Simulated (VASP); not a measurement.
**GaP: 7 runs along one coordinate**

System: GaP (R-3m, 4 atoms in the cell).
Method: Kohn-Sham DFT of a periodic cell, PBE, VASP PAW PBE potentials, recommended, no spin polarisation (VASP 6.6.1).

The 7 runs differ only in the geometry, by an even scaling of the cell at fixed fractional positions. The structure derives from a Materials Project entry.

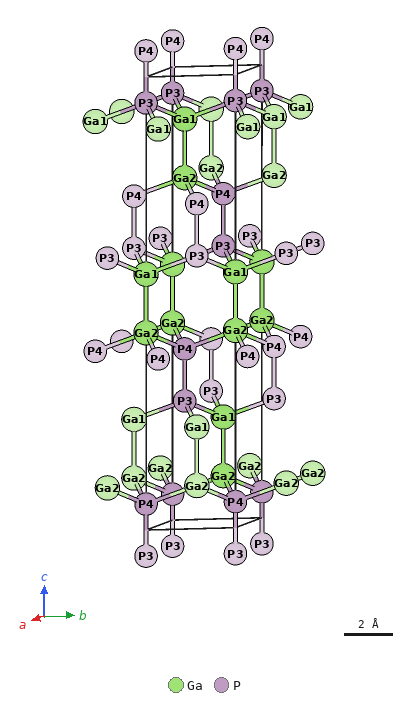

Figure 1. The structure of run 4 (ball-and-stick view of the cell 3 times as large as that of the calculation, set on its symmetry axes, seen slightly off an axis; neighbours outside the cell are drawn fainter; atoms are numbered from 1 in the order of the input).

### INCAR of run 4
```
SYSTEM = GaP
ALGO     = Normal         ! electronic algorithm
EDIFF    = 1E-7           ! SCF threshold, eV
ENCUT    = 520            ! plane-wave cutoff, eV
GGA      = PE             ! functional
ISIF     = 2              ! what is computed and relaxed
ISMEAR   = -1             ! smearing method
LASPH    = .True.         ! aspherical terms in the spheres
LCHARG   = .False.        ! write CHGCAR
LREAL    = .False.        ! projectors in reciprocal space
LWAVE    = .False.        ! write WAVECAR
NBANDS   = 26             ! bands
NELM     = 100            ! most SCF steps
PREC     = Accurate       ! precision mode
SIGMA    = 0.05           ! smearing width, eV
```

### KPOINTS of run 4
```
k-points
0
Gamma
  8 8 8
  0 0 0
```

### POSCAR of run 4
```
GaP
1.0
    1.9430151755      1.1218003346      6.4308101003
   -1.9430151755      1.1218003346      6.4308101003
    0.0000000000     -2.2436006692      6.4308101003
Ga P
2 2
Direct
    0.5646280000      0.5646280000      0.5646280000
    0.4353720000      0.4353720000      0.4353720000
    0.9426110000      0.9426110000      0.9426110000
    0.0573890000      0.0573890000      0.0573890000
```

Command:
```bash
cat potpaw_PBE.64/Ga_d/POTCAR potpaw_PBE.64/P/POTCAR > POTCAR
mpirun -np 1 vasp_std > vasp.out
```

Lattice vectors (Å) and fractional positions of run 4:
```
   1.943015    1.121800    6.430810
  -1.943015    1.121800    6.430810
   0.000000   -2.243601    6.430810
Ga  0.564628  0.564628  0.564628
Ga  0.435372  0.435372  0.435372
P   0.942611  0.942611  0.942611
P   0.057389  0.057389  0.057389
```

Run 6 has the same physical settings and fractional positions; its lattice vectors (Å) are:
```
   1.968584    1.136563    6.515436
  -1.968584    1.136563    6.515436
   0.000000   -2.273125    6.515436
```

### Results, with one run withheld

```csv
run,volume per atom (Å³),"free energy per atom, from the lowest run given (meV)",pressure (GPa),gap on the mesh (eV)
1,19.764,18.95,5.05,0.83
2,20.185,8.15,3.19,0.84
3,20.605,1.99,1.51,0.84
4,21.026,0.00,0.01,0.84
5,21.446,1.73,−1.33,0.83
6,21.867,?,?,?
7,22.287,14.82,−3.60,0.79
```

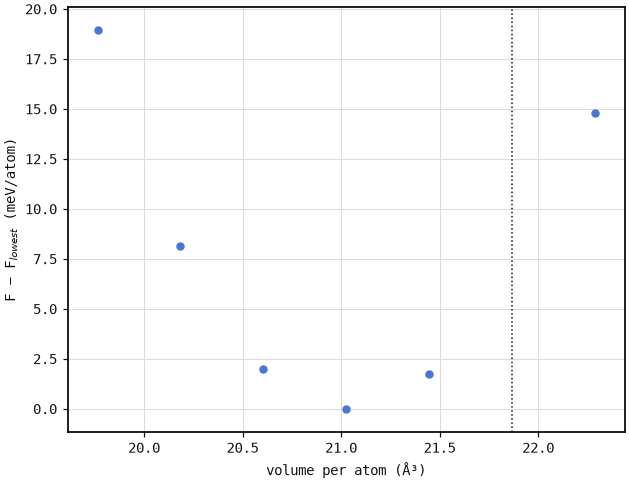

Figure 2. Free energy per atom of the runs given; the dotted line marks run 6.

Fit the runs given and predict run 6.

A cubic polynomial in V^(−2/3) (the Birch–Murnaghan form), fitted to the 6 runs given, misses them by at most 0.01 meV per atom. With x = V^(−2/3) − 0.13197 Å⁻², it reads F = 0.32487 + 887.72 x + 6.0893e+05 x² + 1.2439e+06 x³ (meV per atom). At run 6 it gives 6.79 meV per atom, and the run itself gives 6.79. The slope of the fit gives a pressure −dF/dV of −2.52 GPa there, and the run prints −2.53 GPa. The fit has its minimum at 21.033 Å³ per atom, where V d²F/dV² gives 70.7 GPa. Cell shape and fractional positions are held, so this is the stiffness under even scaling; the relaxed bulk modulus wasn't computed. The gap on the mesh lies between 0.79 eV (run 7) and 0.84 eV (run 3); run 6 has 0.81 eV. These are gaps of this functional on this mesh, which can miss the band edges; they aren't the measured gap.

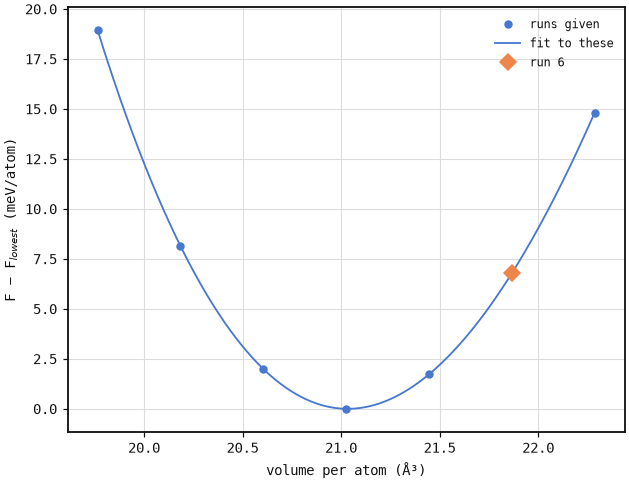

Figure 3. The fit and the withheld run.

### OSZICAR and lines of OUTCAR (run 6)
```
N       E                     dE             d eps       ncg     rms          rms(c)
DAV:   1     0.231872030663E+03    0.23187E+03   -0.17051E+04  3410   0.197E+03
DAV:   2     0.978664647157E+01   -0.22209E+03   -0.21429E+03  3670   0.431E+02
DAV:   3    -0.170878405749E+02   -0.26874E+02   -0.26364E+02  4284   0.119E+02
DAV:   4    -0.179673684100E+02   -0.87953E+00   -0.87656E+00  4016   0.222E+01
DAV:   5    -0.179927539663E+02   -0.25386E-01   -0.25361E-01  4558   0.346E+00    0.602E+00
DAV:   6    -0.177490278633E+02    0.24373E+00   -0.38311E-01  4724   0.845E+00    0.359E+00
DAV:   7    -0.177080161915E+02    0.41012E-01   -0.23796E-01  3950   0.259E+00    0.103E+00
DAV:   8    -0.177088218734E+02   -0.80568E-03   -0.26253E-02  4084   0.170E+00    0.224E-01
DAV:   9    -0.177093433817E+02   -0.52151E-03   -0.39828E-03  4118   0.619E-01    0.952E-02
DAV:  10    -0.177095210129E+02   -0.17763E-03   -0.59779E-04  4220   0.174E-01    0.381E-02
DAV:  11    -0.177096528593E+02   -0.13185E-03   -0.13636E-04  3680   0.788E-02    0.186E-02
DAV:  12    -0.177096691791E+02   -0.16320E-04   -0.21999E-05  4498   0.269E-02    0.637E-03
DAV:  13    -0.177096704091E+02   -0.12300E-05   -0.46195E-06  3758   0.149E-02    0.137E-03
DAV:  14    -0.177096706159E+02   -0.20682E-06   -0.51181E-07  3762   0.446E-03    0.125E-03
DAV:  15    -0.177096706681E+02   -0.52182E-07   -0.56413E-08  2416   0.200E-03
   1 F= -.17709671E+02 E0= -.17709668E+02  d E =-.443956E-05
[... from OUTCAR:]
  free energy    TOTEN  =       -17.70967067 eV
  energy without entropy =      -17.70966623  energy(sigma->0) =      -17.70966845
 E-fermi :   4.6534     XC(G=0):  -9.4903     alpha+bet :-10.0640
  free  energy   TOTEN  =       -17.7096706681 eV
  energy  without entropy=      -17.7096662285  energy(sigma->0) =      -17.70966845
```

Wall times with 4 atoms in the input: PBE single point, 6.1 min; PBE equation of state (6 runs), 5.2 to 8.9 min each. They ran on one MPI rank of Intel Xeon Platinum 8488C (Sapphire Rapids). The times give a sense of scale, and aren't a controlled comparison. The hosts were shared, so the times are rough.
